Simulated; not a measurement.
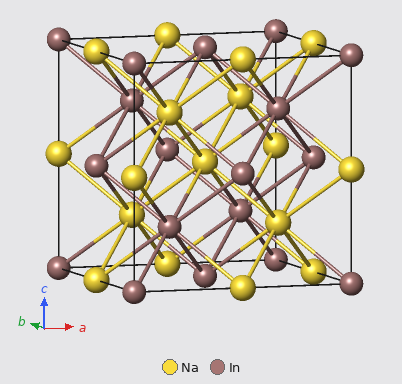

Crystal structure, ball-and-stick style, seen slightly off an axis. The conventional unit cell is drawn as a box.

NaIn, space group Fd-3m (No. 227), a = 7.467 Å, b = 7.467 Å, c = 7.467 Å, α = 90.00°, β = 90.00°, γ = 90.00°. Starting structure: a structure as deposited in the Crystallography Open Database. Earlier steps of the study may have refined or changed the cell and positions. It was run through an electronic-structure code as a DFT input.

This one geometry was computed with an electronic-structure code (DFT, plane waves, PAW) at four levels of theory: PBE with spin-orbit coupling, r2SCAN, PBEsol and PBE.

Q: How does the band gap change with the level of theory?

A: All levels give a metal.

Q: Collect the results in a table.

A:
| level | cutoff (eV) | k-mesh of the run's cell | gap (eV) | pressure (GPa) |
| --- | --- | --- | --- | --- |
| PBE with spin-orbit coupling | 420 | 10×10×10 | metal | -0.1 |
| r2SCAN | 500 | 10×10×10 | metal | -1.4 |
| PBEsol | 420 | 10×10×10 | metal | -1.4 |
| PBE | 420 | 10×10×10 | metal | 0.0 |

Gaps are taken on the k-mesh or band path of each run.

Wall-clock times with 4 atoms in the input: PBEsol single point, 47 s; PBE single point, 51 s; r2SCAN single point, 68 s; PBE single point with spin-orbit coupling, 76 s. They ran on one thread of Intel Xeon Platinum 8488C (Sapphire Rapids). This isn't a like-for-like benchmark. The hosts were shared, so the times are rough. The program was a development build.
